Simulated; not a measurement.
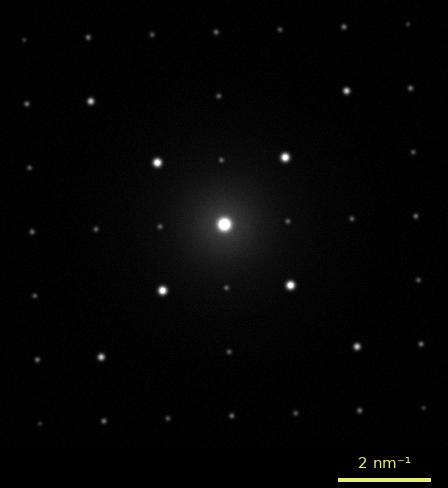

Computed electron diffraction pattern, 120 kV, single scattering only, B = 0.5 Å².

Phase: Si, space group I-43m (No. 217), a = 10.105 Å. Structure: the geometry relaxed with DFT PBE, scalar-relativistic, plane waves, PAW.

```
Si
1.0
    10.10486    0.00000    0.00000
     0.00000   10.10486    0.00000
     0.00000    0.00000   10.10486
Si
46
Direct
  0.14306 0.41548 0.41548
  0.64306 0.08452 0.08452
  0.35694 0.91548 0.08452
  0.41548 0.41548 0.14306
  0.35694 0.08452 0.91548
  0.08452 0.08452 0.64306
  0.91548 0.08452 0.35694
  0.08452 0.91548 0.35694
  0.41548 0.14306 0.41548
  0.08452 0.35694 0.91548
  0.91548 0.35694 0.08452
  0.08452 0.64306 0.08452
  0.00000 0.00000 0.00000
  0.36431 0.36431 0.36431
  0.86431 0.13569 0.13569
  0.13569 0.86431 0.13569
  0.13569 0.13569 0.86431
  0.50000 0.00000 0.25000
  0.00000 0.50000 0.25000
  0.00000 0.25000 0.50000
  0.50000 0.25000 0.00000
  0.25000 0.50000 0.00000
  0.25000 0.00000 0.50000
  0.64306 0.91548 0.91548
  0.14306 0.58452 0.58452
  0.85694 0.41548 0.58452
  0.91548 0.91548 0.64306
  0.85694 0.58452 0.41548
  0.58452 0.58452 0.14306
  0.41548 0.58452 0.85694
  0.58452 0.41548 0.85694
  0.91548 0.64306 0.91548
  0.58452 0.85694 0.41548
  0.41548 0.85694 0.58452
  0.58452 0.14306 0.58452
  0.50000 0.50000 0.50000
  0.86431 0.86431 0.86431
  0.36431 0.63569 0.63569
  0.63569 0.36431 0.63569
  0.63569 0.63569 0.36431
  0.00000 0.50000 0.75000
  0.50000 0.00000 0.75000
  0.50000 0.75000 0.00000
  0.00000 0.75000 0.50000
  0.75000 0.00000 0.50000
  0.75000 0.50000 0.00000
```

Which low-index zone axis gives this pattern?

Answer. The spots form a square net with both shortest vectors at d = 7.15 Å, 90.0° apart. They index as 1 -1 0 (weak) and 1 1 0 (weak), so the zone axis is [001] (or an equivalent direction of <001>).

Timing: the PBE cell relaxation behind this (23 atoms in its input) needed 1.9 min (wall time) on one thread (processor not recorded). The program was a development build.
